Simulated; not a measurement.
```yaml
crystal:
  lattice:
    - [3.37301, 0.00000, 0.00000]
    - [-1.68650, 2.92111, 0.00000]
    - [0.00000, 0.00000, 11.69780]
  atoms:
    - { symbol: Nb, position: [0.33333, 0.66667, 0.10022] }
    - { symbol: Nb, position: [0.66667, 0.33333, 0.60022] }
    - { symbol: Nb, position: [0.66667, 0.33333, 0.89978] }
    - { symbol: Nb, position: [0.33333, 0.66667, 0.39978] }
    - { symbol: B, position: [0.00000, 0.00000, 0.00000] }
    - { symbol: B, position: [0.00000, 0.00000, 0.50000] }
    - { symbol: S, position: [0.33333, 0.66667, 0.75000] }
    - { symbol: S, position: [0.66667, 0.33333, 0.25000] }
```

Space group P6_3/mmc; the calculation finds a residual pressure of about −8 GPa at this fixed cell. The cell comes from a database of computed structures, not from a measurement.

The calculation used an electronic-structure code, DFT PBEsol, scalar-relativistic, plane waves, PAW.

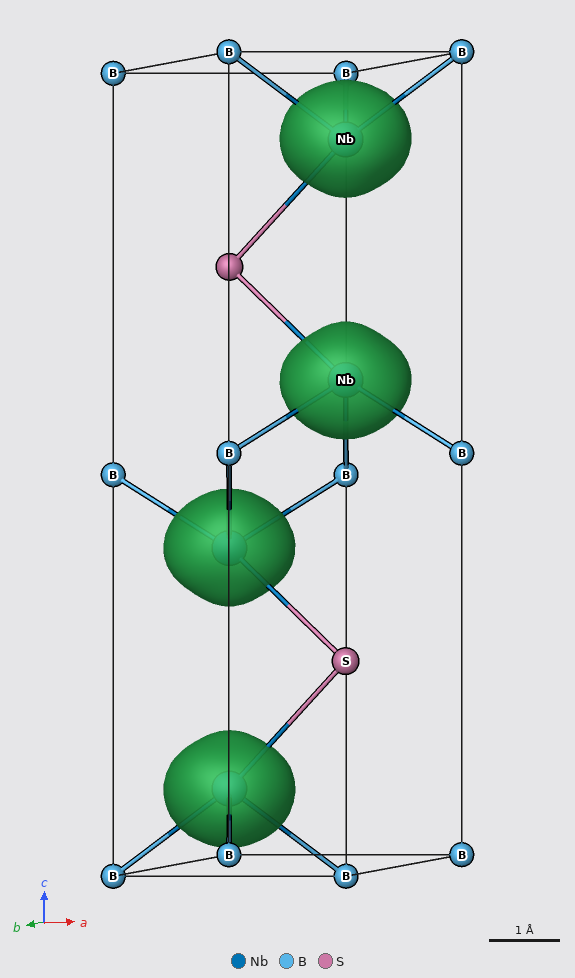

Nb2BS. Density of the Kohn–Sham states from −0.25 to +0.25 eV about the Fermi level (the states at the Fermi level), scaled to one electron a cell: green surface at 0.02 1/Å³, in the conventional cell seen at an oblique angle.

In a PAW calculation such maps are meaningful between the atoms, not at the nuclei.

What is the character of these states?

Answer. Projected on a minimal set of atomic orbitals (Löwdin), they are Nb 4d (85 %).
In space (atomic cells sized by Bader volumes) the density divides as Nb about 70 %, S about 15 % and B about 15 %.

Of two timed runs behind this (inputs of 8 atoms), the shorter took 3.7 s of wall time and the longer 32 s, on 2 threads of Arm Neoverse V1. Launch command: `dft run input.yaml --threads 2 --pin off --max-ram 4096MiB --backend cpu --events-out ev --progress --plain --runs-dir out`. The hosts were shared, so the times are rough. The program was a development build.
